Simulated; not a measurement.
**Nudged elastic band of MgAl8As8 (charge +2) (part 2 of 3)**

The same run, continued: MgAl8As8 (defect cell, 17 atoms in the cell, total charge +2); DFT PBEsol, scalar-relativistic, plane waves, PAW, no spin polarisation; cutoff 420 eV, 2×2×2 k-mesh, Gaussian smearing of 0.02 eV. The structure derives from a Materials Project entry. It belongs to a series of runs on one base structure; here: climbing-image band for the jump of Mg by 4.01 A.

Geometry of the input (Å; fractional positions):
```
0.0000  5.6758  -5.6758
5.6758  5.6758  0.0000
5.6758  0.0000  -5.6758
Al 0.4919  0.0111  0.4919
Al 0.5019  0.5011  0.5018
Al 0.0114  0.0112  0.4918
Al 0.0114  0.4918  0.4917
Al 0.4918  0.0112  0.0113
Al 0.4917  0.4918  0.0113
Al 0.0014  0.0018  0.0014
Al 0.0114  0.4917  0.0114
As 0.1250  0.1249  0.1249
As 0.1249  0.6314  0.1249
As 0.6311  0.1250  0.1251
As 0.6247  0.6248  0.1319
As 0.1250  0.1250  0.6311
As 0.1320  0.6247  0.6247
As 0.6249  0.1313  0.6249
As 0.6249  0.6249  0.6249
Mg 0.7521  0.7509  0.7519
```

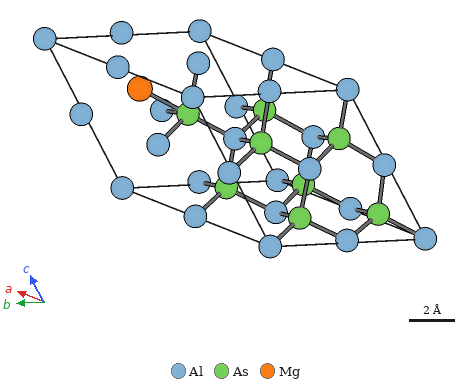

Fig. 1: The starting structure (ball-and-stick view of the cell of the calculation, seen at an oblique angle).

## Output, continued
```
NEB image 5
SCF 52 converged in 6 iterations: F = -44632.300978 eV  dr2 = 5.20e-8
NEB iter  10: max|band force component| = 5.310e-1 eV/Å  barrier→ = 0.8220 eV  barrier← = 0.8220 eV  Δτ_max = 0.1248 Å  (34 SCF iters)
NEB image 1
SCF 53 converged in 6 iterations: F = -44632.337045 eV  dr2 = 3.42e-8
NEB image 2
SCF 54 converged in 7 iterations: F = -44632.024230 eV  dr2 = 7.70e-9
NEB image 3
SCF 55 converged in 7 iterations: F = -44632.362284 eV  dr2 = 3.08e-8
NEB image 4
SCF 56 converged in 7 iterations: F = -44632.028492 eV  dr2 = 7.47e-9
NEB image 5
SCF 57 converged in 6 iterations: F = -44632.328244 eV  dr2 = 3.30e-8
NEB iter  11: max|band force component| = 2.603e-1 eV/Å  barrier→ = 0.8400 eV  barrier← = 0.8400 eV  CI = image 2  Δτ_max = 0.1984 Å  (33 SCF iters)
NEB image 1
SCF 58 converged in 7 iterations: F = -44632.457374 eV  dr2 = 1.78e-8
NEB image 2
SCF 59 converged in 7 iterations: F = -44631.934596 eV  dr2 = 7.39e-8
NEB image 3
SCF 60 converged in 7 iterations: F = -44632.357422 eV  dr2 = 2.70e-8
NEB image 4
SCF 61 converged in 7 iterations: F = -44632.069480 eV  dr2 = 2.76e-8
NEB image 5
SCF 62 converged in 6 iterations: F = -44632.273459 eV  dr2 = 9.33e-8
NEB iter  12: max|band force component| = 2.089e-1 eV/Å  barrier→ = 0.9296 eV  barrier← = 0.9296 eV  CI = image 2  Δτ_max = 0.1983 Å  (34 SCF iters)
NEB image 1
SCF 63 converged in 7 iterations: F = -44632.562912 eV  dr2 = 1.30e-8
NEB image 2
SCF 64 converged in 7 iterations: F = -44631.911552 eV  dr2 = 8.09e-8
NEB image 3
SCF 65 converged in 7 iterations: F = -44632.332543 eV  dr2 = 3.72e-8
NEB image 4
SCF 66 converged in 7 iterations: F = -44632.124930 eV  dr2 = 2.44e-8
NEB image 5
SCF 67 converged in 6 iterations: F = -44632.203180 eV  dr2 = 9.72e-8
NEB iter  13: max|band force component| = 1.104e-1 eV/Å  barrier→ = 0.9527 eV  barrier← = 0.9527 eV  CI = image 2  Δτ_max = 0.0317 Å  (34 SCF iters)
NEB image 1
preconditioner: auto → Resta (q_TF=auto, 2.357 Å⁻¹)  ε∞=4.5  [insulator: Δε(μ)=1.078 eV  Ē_g=8.355 eV  σ=0.020 eV  W_gap=1.00  n_scr=64 (ndim 8)  ℏωp=15.5 eV  f_vac=0.008  D(μ)=0.00/eV (n_scr^D=0)  ε∞_Penn≈4.5]
SCF 68 converged in 6 iterations: F = -44632.543599 eV  dr2 = 1.86e-8
NEB image 2
preconditioner: auto → Resta (q_TF=auto, 2.357 Å⁻¹)  ε∞=4.5  [insulator: Δε(μ)=0.596 eV  Ē_g=8.309 eV  σ=0.020 eV  W_gap=1.00  n_scr=64 (ndim 8)  ℏωp=15.5 eV  f_vac=0.008  D(μ)=0.00/eV (n_scr^D=0)  ε∞_Penn≈4.5]
SCF 69 converged in 6 iterations: F = -44631.914984 eV  dr2 = 9.58e-8
NEB image 3
preconditioner: auto → Resta (q_TF=auto, 2.357 Å⁻¹)  ε∞=4.4  [insulator: Δε(μ)=0.517 eV  Ē_g=8.373 eV  σ=0.020 eV  W_gap=1.00  n_scr=64 (ndim 8)  ℏωp=15.5 eV  f_vac=0.010  D(μ)=0.00/eV (n_scr^D=0)  ε∞_Penn≈4.4]
SCF 70 converged in 6 iterations: F = -44632.342960 eV  dr2 = 4.47e-8
NEB image 4
preconditioner: auto → Resta (q_TF=auto, 2.357 Å⁻¹)  ε∞=4.5  [insulator: Δε(μ)=0.513 eV  Ē_g=8.322 eV  σ=0.020 eV  W_gap=1.00  n_scr=64 (ndim 8)  ℏωp=15.5 eV  f_vac=0.009  D(μ)=0.00/eV (n_scr^D=0)  ε∞_Penn≈4.5]
SCF 71 converged in 6 iterations: F = -44632.107417 eV  dr2 = 6.12e-8
NEB image 5
iter 1 solved again at ethr=2.83e-6 eV; its pass at ethr=3.10e-3 eV (dr2=4.31e-3 eV) is discarded
SCF iter   1: F=—  HF=-44632.229698 eV  |F-HF|=—  |Δ(HF+E_count)|=         —  Δρ=1.38e-3  dr2=4.52e-3  ethr=2.83e-6  ⟨swp⟩=3.6  Hψ=2701  notcnv=0
preconditioner: auto → Resta (q_TF=auto, 2.357 Å⁻¹)  ε∞=4.5  [insulator: Δε(μ)=0.964 eV  Ē_g=8.332 eV  σ=0.020 eV  W_gap=1.00  n_scr=64 (ndim 8)  ℏωp=15.5 eV  f_vac=0.008  D(μ)=0.00/eV (n_scr^D=0)  ε∞_Penn≈4.5]
SCF iter   2: F=—  HF=-44632.228649 eV  |F-HF|=—  |Δ(HF+E_count)|=   1.05e-3  Δρ=7.08e-4  dr2=1.15e-3  ethr=2.83e-6  ⟨swp⟩=2.0  Hψ=1055  notcnv=0
SCF iter   3: F=—  HF=-44632.228391 eV  |F-HF|=—  |Δ(HF+E_count)|=   2.58e-4  Δρ=6.42e-5  dr2=1.17e-5  ethr=7.56e-7  ⟨swp⟩=2.0  Hψ=1365  notcnv=0
SCF iter   4: F=—  HF=-44632.228377 eV  |F-HF|=—  |Δ(HF+E_count)|=   1.48e-5  Δρ=1.25e-5  dr2=7.29e-7  ethr=7.69e-9  ⟨swp⟩=2.0  Hψ=1352  notcnv=0
SCF iter   5: F=—  HF=-44632.228376 eV  |F-HF|=—  |Δ(HF+E_count)|=   4.12e-7  Δρ=5.21e-6  dr2=1.15e-7  ethr=6.58e-11  ⟨swp⟩=5.0  Hψ=3036  notcnv=0
SCF iter   6: F=-44632.228376 eV  HF=-44632.228376 eV  |F-HF|=5.64e-9  |Δ(HF+E_count)|=   5.12e-8  Δρ=1.87e-6  dr2=1.53e-8  ethr=6.58e-11  ⟨swp⟩=4.0  Hψ=2568  notcnv=0
SCF 72 converged in 6 iterations: F = -44632.228376 eV  dr2 = 1.53e-8
NEB image 1
NSCF: frozen V_eff on 8 k-points
NEB image 3
NSCF: frozen V_eff on 8 k-points
NEB image 4
NSCF: frozen V_eff on 8 k-points
NEB image 5
NSCF: frozen V_eff on 8 k-points
NEB image 2
NSCF: frozen V_eff on 8 k-points
the band table was solved once a step of the walk had ended and its energy, with any forces and stress, was formed, with the checks that follow a solve (3045 applications of the Hamiltonian). They found nothing against the state; the energy, forces and stress were not computed again (output.eigenvalues in the input reference)
NEB iter  14: max|band force component| = 4.055e-2 eV/Å  barrier→ = 0.9492 eV  barrier← = 0.9492 eV  CI = image 2  Δτ_max = 0.0000 Å  (30 SCF iters)
```

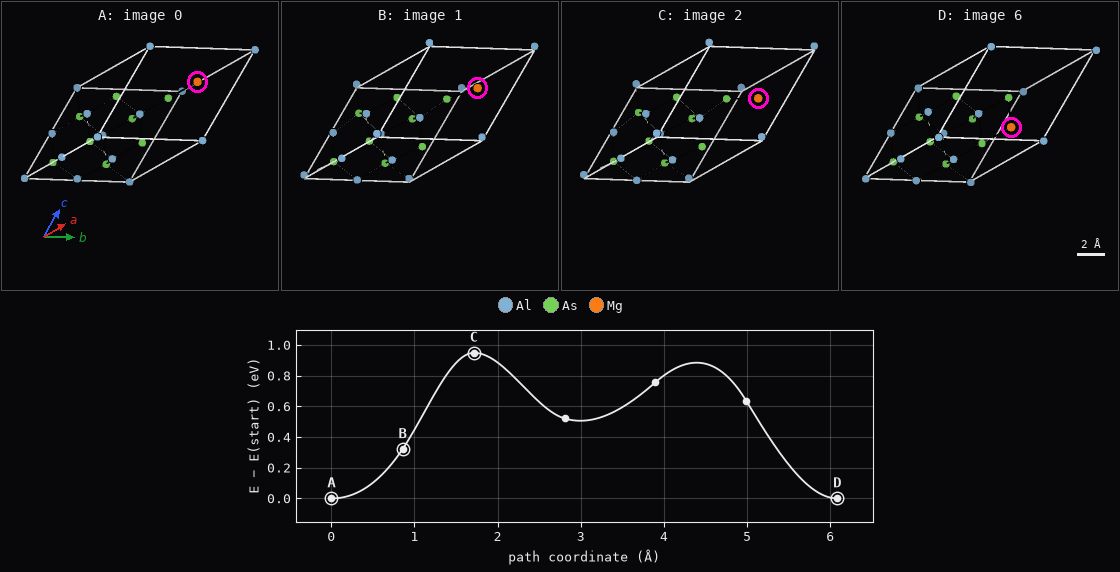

Fig. 2: Images of the last band (counted from 0; ball-and-stick, reduced simulation cell, seen at an oblique angle), with the moving atom and its periodic copies ringed, above the energy along the path; the line is a cubic interpolation that uses the forces. The highest image is number 2, 0.949 eV above the start and 0.949 eV above the end (the climbing image); start and end have the same energy. The path is 6.08 Å long, and Mg17 moves most (4.01 Å). The band converged in 14 iterations.

```
SCF converged after 6 iterations
Free energy (F): -44631.914984 eV
Harris-Foulkes:  -44631.914984 eV  (|F-HF|=2.47e-9)
Internal energy: -44631.914984 eV  (E = F + TS)
E sigma→0 (E₀):  -44631.914984 eV
Fermi energy:    6.996564 eV
--- Per-component energies (eV) ---
  E_band       = -2432.706682
  E_kinetic    = 1076.656160
  E_local      = -18574.735746  (includes V_loc(G=0)·N_el)
  E_nonlocal   = -5166.276356
  E_hartree    = 9666.365352
  E_xc         = -958.135773
  E_vxc        = -885.414286  (∫ρ·V_xc dr)
  E_paw        = -18267.860394  (= ΣΔE_a)
  E_vpaw       = 1784.330773  (= ΣTr[D̂ρ^β])
  E_aug_tail   = 0.000039  (compensation charges beyond the density's cutoff)
  E_ewald      = -12415.871670
  E_core_change = 7.943404  (= ΣΔE_core)
  E_smearing   = -0.000000  (= −TS)
  E_closure    = -0.000000  (closes the sum)
  E_deformation_potential = 27.008531  (in the stress; not in F)
  Σ components = -44631.914984   (vs F -44631.914984, Δ=0.00e0)
--- Forces (eV/Å), atoms counted from 1 ---
  atom   1  Al     0.01200912    -0.02930823    -0.02097443
  atom   2  Al    -0.00333391    -0.00290471     0.00340808
  atom   3  Al     0.02881754    -0.01442279    -0.02874199
  atom   4  Al     0.02102046    -0.02917907    -0.01207626
  atom   5  Al    -0.00064056    -0.00751523     0.00704969
  atom   6  Al    -0.00149012     0.00300413     0.00158192
  atom   7  Al     0.00651956    -0.00764627    -0.00666465
  atom   8  Al    -0.00713687    -0.00750085     0.00056352
  atom   9  As    -0.01208848     0.01810561     0.01211515
  atom  10  As    -0.00295496     0.01188354     0.01036192
  atom  11  As    -0.01035383     0.01185521     0.00276773
  atom  12  As     0.00360716    -0.00844832    -0.00345545
  atom  13  As    -0.01937634     0.01731715     0.01942857
  atom  14  As    -0.00690510     0.00895931     0.00666465
  atom  15  As    -0.00685792     0.00897972     0.00679349
  atom  16  As    -0.00599959     0.04043972     0.00594896
  atom  17  Mg     0.00513966    -0.01356168    -0.00474653
  max |Σ_I F_I| component: 5.72e-5 eV/Å
--- Band table (eV; the first three rows and the last of 8) ---
  k-point 0: bands = ["-68.6040", "-35.5908", "-35.5398", "-35.5389", "-27.8299", "-27.8295", "-27.8250", "-27.8134", "-27.8131", "-27.7718", "-27.7708", "-27.7667", "-27.7645", "-27.7637", "-27.7594", "-27.7452", "-27.7448", "-27.7405", "-27.7378", "-27.7374", "-27.7368", "-27.7366", "-27.7333", "-27.7324", "-27.5257", "-27.5249", "-27.5218", "-27.5174", "-27.5171", "-27.5134", "-27.5119", "-27.5114", "-27.5078", "-27.5006", "-27.5003", "-27.4966", "-27.4964", "-27.4959", "-27.4922", "-27.4638", "-27.4493", "-27.4493", "-27.4390", "-27.4387", "-5.2108", "-3.9791", "-3.7156", "-3.7050", "-3.6991", "-3.2504", "-3.1405", "-3.1382", "0.6988", "1.0034", "1.1013", "1.1060", "1.1426", "1.3996", "1.4013", "4.2933", "4.2943", "4.2956", "4.6068", "4.6099", "4.7815", "5.6283", "5.7270", "5.7282", "5.8019", "5.8080", "5.9383", "5.9390", "6.1696", "6.5918", "6.6864", "6.6903", "7.3029", "7.9392", "7.9399", "8.2639", "8.4141", "8.5583", "8.5613", "8.6119", "8.8044", "9.0195", "9.0206", "10.5868", "10.5912", "10.9242", "10.9311", "10.9554", "11.1642"]
  k-point 1: bands = ["-68.6040", "-35.5908", "-35.5398", "-35.5389", "-27.8299", "-27.8295", "-27.8250", "-27.8134", "-27.8131", "-27.7718", "-27.7708", "-27.7667", "-27.7645", "-27.7637", "-27.7594", "-27.7452", "-27.7448", "-27.7405", "-27.7378", "-27.7374", "-27.7368", "-27.7366", "-27.7333", "-27.7324", "-27.5257", "-27.5249", "-27.5218", "-27.5174", "-27.5171", "-27.5134", "-27.5120", "-27.5114", "-27.5078", "-27.5006", "-27.5003", "-27.4966", "-27.4964", "-27.4959", "-27.4922", "-27.4638", "-27.4493", "-27.4493", "-27.4390", "-27.4387", "-4.7616", "-4.4710", "-3.8753", "-3.5439", "-3.5355", "-3.4117", "-3.3896", "-3.3891", "1.1504", "1.5411", "1.5478", "1.6219", "1.8866", "1.8902", "3.0800", "3.2907", "3.4971", "3.8527", "3.9097", "3.9167", "3.9964", "3.9999", "4.7424", "4.7461", "5.1178", "5.1231", "5.2637", "5.4434", "6.1018", "6.1091", "6.3118", "6.3140", "8.3771", "8.6567", "8.6624", "8.9001", "9.1542", "9.3383", "9.5043", "9.5140", "10.8313", "10.9315", "10.9382", "11.6078", "11.6081", "11.6801", "11.7045", "11.7089", "11.9670"]
  k-point 2: bands = ["-68.6040", "-35.5908", "-35.5398", "-35.5389", "-27.8299", "-27.8295", "-27.8250", "-27.8134", "-27.8131", "-27.7714", "-27.7712", "-27.7667", "-27.7642", "-27.7639", "-27.7595", "-27.7452", "-27.7448", "-27.7405", "-27.7376", "-27.7376", "-27.7368", "-27.7367", "-27.7333", "-27.7324", "-27.5253", "-27.5252", "-27.5218", "-27.5173", "-27.5172", "-27.5134", "-27.5118", "-27.5116", "-27.5079", "-27.5005", "-27.5004", "-27.4965", "-27.4962", "-27.4961", "-27.4922", "-27.4638", "-27.4493", "-27.4493", "-27.4390", "-27.4387", "-4.7002", "-4.5748", "-3.7975", "-3.5475", "-3.5445", "-3.4163", "-3.4110", "-3.3806", "1.2990", "1.3997", "1.5802", "1.6349", "1.7288", "1.8306", "3.1061", "3.2885", "3.5736", "3.8038", "3.8143", "3.9824", "4.1153", "4.1496", "4.8808", "4.9757", "5.0231", "5.0694", "5.1889", "5.2457", "6.0683", "6.1786", "6.2798", "6.2843", "8.3672", "8.5463", "8.8764", "9.0058", "9.0679", "9.1021", "9.3200", "9.3863", "10.8992", "11.0493", "11.2459", "11.3754", "11.4580", "11.6069", "11.6264", "11.7049", "11.9673"]
  k-point 7: bands = ["-68.6040", "-35.5908", "-35.5398", "-35.5389", "-27.8299", "-27.8295", "-27.8250", "-27.8134", "-27.8131", "-27.7718", "-27.7708", "-27.7668", "-27.7645", "-27.7636", "-27.7595", "-27.7452", "-27.7448", "-27.7405", "-27.7378", "-27.7374", "-27.7368", "-27.7366", "-27.7333", "-27.7324", "-27.5256", "-27.5249", "-27.5218", "-27.5174", "-27.5171", "-27.5134", "-27.5120", "-27.5114", "-27.5079", "-27.5006", "-27.5003", "-27.4966", "-27.4964", "-27.4959", "-27.4922", "-27.4638", "-27.4493", "-27.4493", "-27.4390", "-27.4387", "-4.6986", "-4.5766", "-3.7950", "-3.5519", "-3.5494", "-3.4131", "-3.4080", "-3.3798", "1.2900", "1.3906", "1.5851", "1.6445", "1.7367", "1.8345", "3.1070", "3.2852", "3.5715", "3.7965", "3.8019", "3.9818", "4.1193", "4.1501", "4.8847", "4.9824", "5.0243", "5.0626", "5.1910", "5.2465", "6.0679", "6.1769", "6.2866", "6.2890", "8.3687", "8.5441", "8.8786", "9.0022", "9.0629", "9.1004", "9.3252", "9.3894", "10.8974", "11.0423", "11.2342", "11.3687", "11.4451", "11.6199", "11.6304", "11.7215", "11.9768"]
this run last wrote the band of iteration 14 to [file]
--- NEB band (7 images, 14 band iterations, 530 SCF iterations) ---
  forward barrier  = 0.949233 eV
  backward barrier = 0.949233 eV
  lagrangian_above_aufbau_ev (what the smearing adds, to first order; not taken off the barriers): saddle image -0.000000 eV, end points -0.000000 and -0.000000 eV
  climbing image's point = of an order that was not read
  energies are F+E_penalty+E_count in eV, relative to image 0
  image     s (Å)  Δ vs image 0  max|band force component| (eV/Å)
      0    0.0000      0.000000                                 —
      1    0.8561      0.320618                          1.874e-2
  *   2    1.7122      0.949233                          4.055e-2
      3    2.8047      0.521257                          3.205e-2
      4    3.8971      0.756800                          1.598e-2
      5    4.9895      0.635841                          6.164e-3
      6    6.0817      0.000000                                 —
  climbing-image geometry (image 2):
  cell:  # Å, volume = 365.6888 Å³
    - [0.0, 5.675801601, -5.675801601]
    - [5.675801601, 5.675801601, 0.0]
    - [5.675801601, 0.0, -5.675801601]
  atoms:
    - { symbol: Al, position: [0.45758811735555077, 0.015953059821124105, 0.5066464248074636] }
    - { symbol: Al, position: [0.5142625898938085, 0.5140959134272826, 0.4540641947938127] }
    - { symbol: Al, position: [0.016255803927748336, 0.01607062181863178, 0.5047507082157101] }
    - { symbol: Al, position: [0.01609859393672, 0.4574007907803633, 0.506670770602648] }
    - { symbol: Al, position: [0.4972693270821767, 0.005844819661630446, -0.0024315958817292538] }
    - { symbol: Al, position: [0.49639116819493445, 0.49627137132790616, -0.0009717890920021566] }
    - { symbol: Al, position: [-0.017930217264209684, -0.01804268527597792, 0.05096185484286174] }
    - { symbol: Al, position: [0.005992821225091838, 0.4971306187873742, -0.002418373093845993] }
    - { symbol: As, position: [0.1243263553798926, 0.12418478220752646, 0.13762771575711596] }
    - { symbol: As, position: [0.12352887200937082, 0.6104297213005105, 0.1394838746535795] }
    - { symbol: As, position: [0.6105499548161035, 0.12341325434100647, 0.13945451224145386] }
    - { symbol: As, position: [0.6372159013448658, 0.6370659359000599, 0.08613429456757249] }
    - { symbol: As, position: [0.10340373968780875, 0.1032117972211058, 0.6843647111665168] }
    - { symbol: As, position: [0.1424245662998932, 0.6165918625604027, 0.6202557599301567] }
    - { symbol: As, position: [0.6167767313472672, 0.1422556890286727, 0.6202416847760168] }
    - { symbol: As, position: [0.6159536245962517, 0.6158021711802867, 0.621976648015833] }
    - { symbol: Mg, position: [0.8172904424667254, 0.8171040394120953, 0.5435461057301697] }
```

Run time: a run of the PBEsol path search behind this (17 atoms in its input) took 5.8 min (wall time) on 4 threads of Arm Neoverse V2, with a peak memory of 2.1 GiB. The command was `dft run input.yaml --threads 4 --pin off --max-ram 8192MiB --backend cpu --events-out ev --progress --plain --runs-dir out`. The host was shared, so the time is rough. The program was a development build.
